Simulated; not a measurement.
Single-point calculation of PtSe2 (part 1 of 2)

System: PtSe2 (slab, 18 atoms in the cell).
Method: DFT PBEsol, scalar-relativistic, plane waves, PAW, no spin polarisation.

The structure derives from an entry of the Crystallography Open Database. It belongs to a series of runs on one base structure; here: repeats removed: -2.

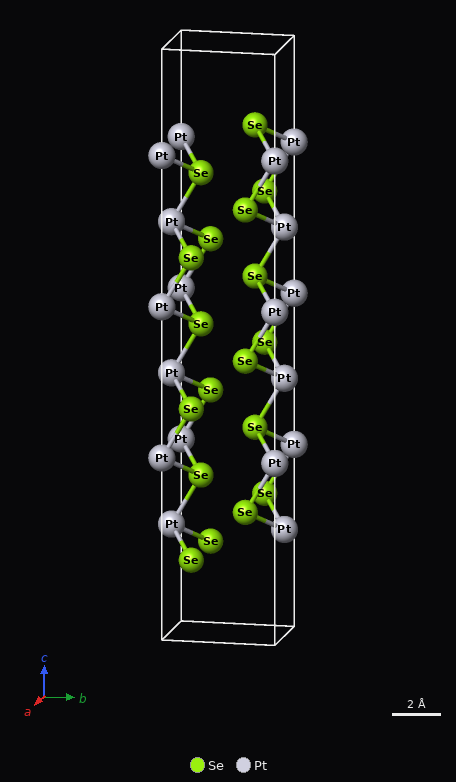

Fig. 1: The structure as given in the input (ball-and-stick view of the cell of the calculation, with the vacuum cut short, seen slightly off an axis). Near neighbours in the crystal (not all of them lie inside the picture): Se has 2 Pt at 2.51 Å; Pt has 5 Se at 2.51 Å; Se has 3 Pt at 2.51 Å; Pt has 6 Se at 2.51 Å.

The input:
```yaml
crystal:
  lattice:
    - [3.7607248976, 0.0, 0.0]
    - [0.0, 4.8633103208, 0.0]
    - [0.0, 0.0, 33.4556720218]
  atoms:
    - { symbol: Se, position: [0.0, 0.2606754617, 0.2241772335] }
    - { symbol: Pt, position: [0.5, 0.0, 0.2566269708] }
    - { symbol: Se, position: [0.0, 0.7393245383, 0.289076708] }
    - { symbol: Se, position: [0.5, 0.2606754617, 0.3215264452] }
    - { symbol: Pt, position: [0.0, 0.0, 0.3539761825] }
    - { symbol: Se, position: [0.5, 0.7393245383, 0.3864259197] }
    - { symbol: Se, position: [0.0, 0.2606754617, 0.4188756569] }
    - { symbol: Pt, position: [0.5, 0.0, 0.4513253942] }
    - { symbol: Se, position: [0.0, 0.7393245383, 0.4837751314] }
    - { symbol: Se, position: [0.5, 0.2606754617, 0.5162248686] }
    - { symbol: Pt, position: [0.0, 0.0, 0.5486746058] }
    - { symbol: Se, position: [0.5, 0.7393245383, 0.5811243431] }
    - { symbol: Se, position: [0.0, 0.2606754617, 0.6135740803] }
    - { symbol: Pt, position: [0.5, 0.0, 0.6460238175] }
    - { symbol: Se, position: [0.0, 0.7393245383, 0.6784735548] }
    - { symbol: Se, position: [0.5, 0.2606754617, 0.710923292] }
    - { symbol: Pt, position: [0.0, 0.0, 0.7433730292] }
    - { symbol: Se, position: [0.5, 0.7393245383, 0.7758227665] }
basis:
  ecutwfc: 420
kpoints:
  mp_grid: { grid: [9, 7, 1] }
hamiltonian:
  xc: pbesol
scf:
  occupations: { method: gaussian, width: 0.1 }
output:
  forces: true
  stress: true
  eigenvalues: true
  write_density: true
  write_potential: true
  elf: true
  volumetric_format: npy
efield:
  axis: 3
  dipole_correction: true
  ramp_width: 0.04
```

Launch command:
```bash
dft run input.yaml --threads 1 --pin off --max-ram 2560MiB --backend cpu --events-out ev --progress --plain --runs-dir out
```

Log:
```
Engine: dft, x86_64-unknown-linux-gnu
Pseudopotentials: kind: paw
Pseudopotential: Se, paw, valence charge 16, recommended cutoff 420 eV (normal), Se.paw
Pseudopotential: Pt, paw, valence charge 18, recommended cutoff 420 eV (normal), Pt.paw
Functional definition: PBEsol
  exchange = pbesol_x
  correlation = pbesol_c
Crystal: 18 atoms, lattice volume = 611.890 Å³
Basis set: ecut = 420 eV, 11979 PW (Γ), exchange–correlation on 54×72×450 points (8 copies of the dense FFT grid, shifted against one another)
Bands: 180, of which v1, the nominal top of the filled ones, is band 150 counted from 1 (149 counted from 0)
Symmetry: 2 space group operations
k-points: 20 of 63 (time reversal used)
Non-local potential: Se, projectors of the file, l = 0: 2, l = 1: 2, l = 2: 3, l = 3: 1
Non-local potential: Pt, projectors of the file, l = 0: 3, l = 1: 2, l = 2: 2, l = 3: 1
PAW form: soft (Blöchl's): semilocal exchange-correlation on the pseudo side does not see the compensation charge
PAW frozen core: Se, regenerated for the run's functional, and the local potential with it (the file was generated under x = pbe(κ = 0.804, μ = 0.2195149727645171), c = pbe(β = 0.06672455060314922))
PAW frozen core: Pt, regenerated for the run's functional, and the local potential with it (the file was generated under x = pbe(κ = 0.804, μ = 0.2195149727645171), c = pbe(β = 0.06672455060314922))
PAW one-centre angular grid: Se, 590 points (default); XC on 64 Gauss nodes
PAW one-centre angular grid: Pt, 590 points (default); XC on 64 Gauss nodes
Initial density: superposition of atomic densities (neutral atoms: chi_scale 0, normalization atom), corrected by the library's trained network
Initial wavefunctions: pseudopotential atomic-orbital guess
Functional: x = pbesol(κ = 0.804, μ = 0.12345679012345678), c = pbesol(β = 0.046)
SCF iter   1: F=—  HF=-139398.441691 eV  |F-HF|=—  |Δ(HF+E_count)|=         —  Δρ=3.62e-3  dr2=1.27e-1  ethr=1.77e-3  p=0.000 e·Å  D=2.53e-13 V/Å  ΔV_dip=-0.00 eV  dr2_dipole=4.86e-6  V_vac-E_F(+/−)=5.55/5.55 eV  ⟨swp⟩=7.0  Hψ=13665  notcnv=0  defer=178
efield: sawtooth ramp at fractional position 0.9800 (placed from the atoms, in the widest stretch of the axis that holds none; the zero of the levels goes with the place), width 0.0400; the density the first Hamiltonian is built on has a dipole p = 0.000 e·Å; the dipole correction subtracts the counter field D = 2.53e-13 V/Å, which shifts the + side's vacuum level by -0.00 eV against the − side's; the planar-averaged density in the ramp window peaks in size at 5.1e-6 e/Å³
preconditioner: auto → LDOS  [metal: Δε(μ)=0.078 eV  Ē_g=9.641 eV  σ=0.100 eV  W_gap=0.42  n_scr=156 (ndim 8)  ℏωp=17.2 eV  f_vac=0.395  D(μ)=3.19/eV (n_scr^D=10)  β→1.0]
SCF iter   2: F=—  HF=-139398.447229 eV  |F-HF|=—  |Δ(HF+E_count)|=   5.54e-3  Δρ=3.29e-3  dr2=2.33e-1  ethr=4.23e-5  p=0.000 e·Å  D=2.25e-5 V/Å  ΔV_dip=-0.00 eV  dr2_dipole=9.58e-6  V_vac-E_F(+/−)=5.57/5.57 eV  ⟨swp⟩=2.9  Hψ=7242  notcnv=0  defer=439
SCF iter   3: F=—  HF=-139398.415640 eV  |F-HF|=—  |Δ(HF+E_count)|=   3.16e-2  Δρ=8.08e-4  dr2=2.20e-2  ethr=4.23e-5  p=0.000 e·Å  D=6.46e-6 V/Å  ΔV_dip=-0.00 eV  dr2_dipole=9.51e-7  V_vac-E_F(+/−)=5.61/5.61 eV  ⟨swp⟩=2.1  Hψ=4790  notcnv=0  defer=439
SCF iter   4: F=—  HF=-139398.413139 eV  |F-HF|=—  |Δ(HF+E_count)|=   2.50e-3  Δρ=2.30e-4  dr2=1.37e-3  ethr=7.34e-6  p=0.000 e·Å  D=2.02e-6 V/Å  ΔV_dip=-0.00 eV  dr2_dipole=7.54e-8  V_vac-E_F(+/−)=5.59/5.59 eV  ⟨swp⟩=2.2  Hψ=4257  notcnv=0  defer=439
SCF iter   5: F=—  HF=-139398.412909 eV  |F-HF|=—  |Δ(HF+E_count)|=   2.29e-4  Δρ=5.36e-5  dr2=4.81e-5  ethr=4.57e-7  p=-0.000 e·Å  D=-1.07e-7 V/Å  ΔV_dip=0.00 eV  dr2_dipole=8.07e-9  V_vac-E_F(+/−)=5.59/5.59 eV  ⟨swp⟩=2.7  Hψ=4700  notcnv=0  defer=439
SCF iter   6: F=—  HF=-139398.412254 eV  |F-HF|=—  |Δ(HF+E_count)|=   6.55e-4  Δρ=1.79e-5  dr2=3.34e-6  ethr=1.60e-8  p=-0.000 e·Å  D=-2.03e-8 V/Å  ΔV_dip=0.00 eV  dr2_dipole=1.96e-9  V_vac-E_F(+/−)=5.59/5.59 eV  ⟨swp⟩=3.5  Hψ=6833  notcnv=0  defer=321
SCF iter   7: F=—  HF=-139398.412255 eV  |F-HF|=—  |Δ(HF+E_count)|=   9.99e-7  Δρ=7.27e-6  dr2=4.86e-7  ethr=1.11e-9  p=-0.000 e·Å  D=-4.86e-8 V/Å  ΔV_dip=0.00 eV  dr2_dipole=1.28e-10  V_vac-E_F(+/−)=5.59/5.59 eV  ⟨swp⟩=2.0  Hψ=4418  notcnv=0  defer=321
SCF iter   8: F=-139398.412255 eV  HF=-139398.412255 eV  |F-HF|=4.82e-8  |Δ(HF+E_count)|=   2.05e-7  Δρ=2.18e-6  dr2=3.50e-8  ethr=3.33e-11  p=-0.000 e·Å  D=-7.54e-8 V/Å  ΔV_dip=0.00 eV  dr2_dipole=5.21e-12  V_vac-E_F(+/−)=5.59/5.59 eV  ⟨swp⟩=21.8  Hψ=31019  notcnv=0
SCF 1 converged in 8 iterations: F = -139398.412255 eV  dr2 = 3.50e-8
  greatest PAW one-centre occupation: 1.000 electrons in one spin orbital (limit 2), on the Pt atom at site 13 (counted from 0), in its partial waves of l = 0
```

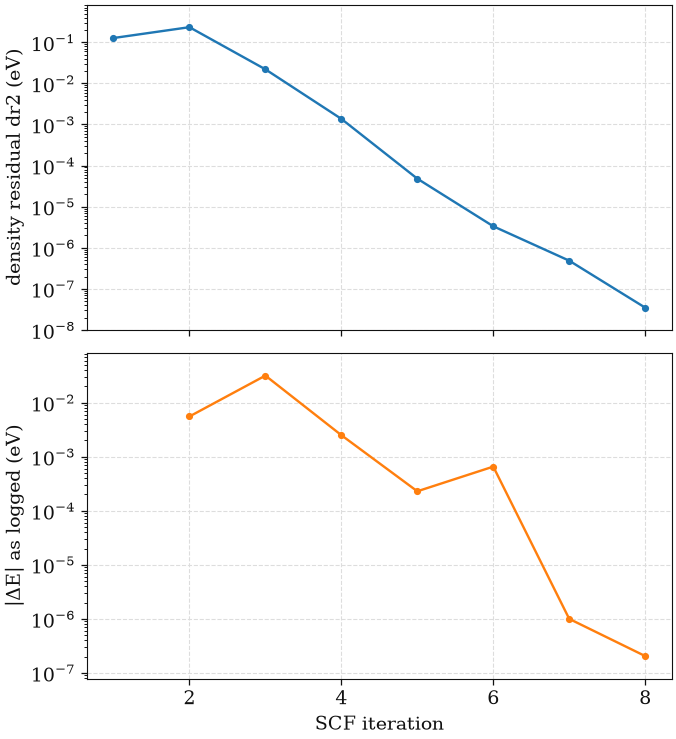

Fig. 2: Convergence of the self-consistent field: density residual dr2 and size of the energy change against the SCF iteration. The residual falls almost steadily, with no more than small rises.

```
WARN: The output density's exchange-correlation potential varies sharply where the density is thin. Do not read a vacuum level from v_tot or v_xc, or from such a field of the output density. On a cell that repeats whose density bears no net charge and no dipole along the vacuum's axis use v_es (v_loc + v_h of the components); under efield.dipole_correction with no amplitude use v_es + v_field, which holds any external_charges[].barrier, or the levels of the report's work_function block, which leave it out; under a non-zero efield.amplitude the vacuum is tilted and has no level; on a cell that repeats and bears such a dipole with no correction it is tilted too, and efield.dipole_correction with no amplitude gives each side of its ramp a level where efield: is served; in a cell that repeats whose density bears a net charge (total_charge, or a fill off its count) it is curved and has none; of a slab under crystal.periodic whose density bears no net charge use v_es, which has a level on each side, short of where the two are joined; of another it falls or rises all the way out and has none; of a slab beside external_charges read slab_vacuum_level instead, which it has where they leave it neutral. The grid or the basis barely resolves most such structure, and the values can differ between equally converged runs; as a rule a tighter scf.convergence.dr2_threshold does not remove it. Where the density itself ripples (under the LDA too) a higher basis.ecutwfc lessens it. The files hold the spikes' plane waves up to the density's cutoff. Files: v_tot_of_output_density and the like, and their columns of v_z.tsv (output.write_potential); v_xc_of_output_density and the like, and their columns of v_comp_z.tsv (output.write_potential_components). Measured: with its Gaussian average of σ = 0.25 Å subtracted twice, the exchange-correlation potential is over 0.1 eV at 13 of the grid points where the equally averaged density (valence and model cores) is under 1e-3 e/Å³, and 0.111 eV at the most among them, at an averaged density of 8.2e-4 e/Å³. The input density's (outcome.potential() and, of a run that writes arrays, v_tot and v_xc) is over 0.1 eV, so measured, at 31 points of its own thin density, 0.135 eV at the most. See output.write_potential in the manual, Limitations
SCF converged after 8 iterations
Free energy (F): -139398.412255 eV
Harris-Foulkes:  -139398.412255 eV  (|F-HF|=4.82e-8)
Internal energy: -139398.395285 eV  (E = F + TS)
E sigma→0 (E₀):  -139398.403770 eV
Entropy (-TS):   -0.016970 eV (-0.943 meV/atom)
Fermi energy:    5.371802 eV
Dipole field:    D = -0.000002 V/Å  (p = -0.000006 e·Å, saw-weighted, corrected)
Work function:   Φ+ = 5.5915 eV   Φ− = 5.5915 eV
Levels:          The Fermi level and band energies are counted from a zero that moves with the ramp; work functions are not
--- Per-component energies (eV) ---
  E_band       = -8010.020651
  E_kinetic    = 5238.148871
  E_local      = -469569.845658  (includes V_loc(G=0)·N_el)
  E_nonlocal   = -5880.727127
  E_hartree    = 232171.757795
  E_xc         = -2797.048032
  E_vxc        = -2985.227614  (∫ρ·V_xc dr)
  E_paw        = -78323.791932  (= ΣΔE_a)
  E_vpaw       = 844.077434  (= ΣTr[D̂ρ^β])
  E_aug_tail   = -0.006121  (compensation charges beyond the density's cutoff)
  E_efield     = 0.000000  (sawtooth field / dipole correction)
  E_vefield    = 0.000000  (∫n·V_field dr)
  E_ewald      = 179749.293627
  E_core_change = 13.823292  (= ΣΔE_core)
  E_smearing   = -0.016970  (= −TS)
  E_closure    = 0.000000  (closes the sum)
  Σ components = -139398.412255   (vs F -139398.412255, Δ=0.00e0)
--- Forces (eV/Å), atoms counted from 1 ---
  atom   1  Se     0.00000000    -0.80611146     0.68131253
  atom   2  Pt     0.00000000     0.92557730     0.19670641
  atom   3  Se     0.00000000    -0.03523763    -0.68906433
  atom   4  Se     0.00000000    -0.32105213    -0.07968878
  atom   5  Pt     0.00000000     0.32179310    -0.01302137
  atom   6  Se     0.00000000    -0.14937243    -0.34389744
  atom   7  Se     0.00000000     0.06067419     0.24938471
  atom   8  Pt     0.00000000     0.00334256     0.07982988
  atom   9  Se     0.00000000     0.01502201    -0.02270178
  atom  10  Se     0.00000000    -0.01502207     0.02270139
  atom  11  Pt     0.00000000    -0.00334242    -0.07982989
  atom  12  Se     0.00000000    -0.06067370    -0.24938390
  atom  13  Se     0.00000000     0.14937199     0.34389799
  atom  14  Pt     0.00000000    -0.32179294     0.01302099
  atom  15  Se     0.00000000     0.32105167     0.07968651
  atom  16  Se     0.00000000     0.03523746     0.68906340
  atom  17  Pt     0.00000000    -0.92557702    -0.19670513
  atom  18  Se     0.00000000     0.80611179    -0.68131206
  max |Σ_I F_I| component: 8.71e-7 eV/Å
--- Stress (GPa, compression-positive) ---
       -1.996508      -0.000000      -0.000000
       -0.000000      -1.016675       0.463661
       -0.000000       0.463662      -1.034021
  P = ⅓ Tr σ = -1.3491 GPa (-13.491 kbar)
--- Band table (eV; the first three rows and the last of 20) ---
```

Run time: the PBEsol single point behind this (18 atoms in its input) needed 4.9 min on one thread of AMD EPYC 7R43 (Zen 3), with a peak memory of 1.9 GiB. The host was shared, so the time is rough. The program was a development build.
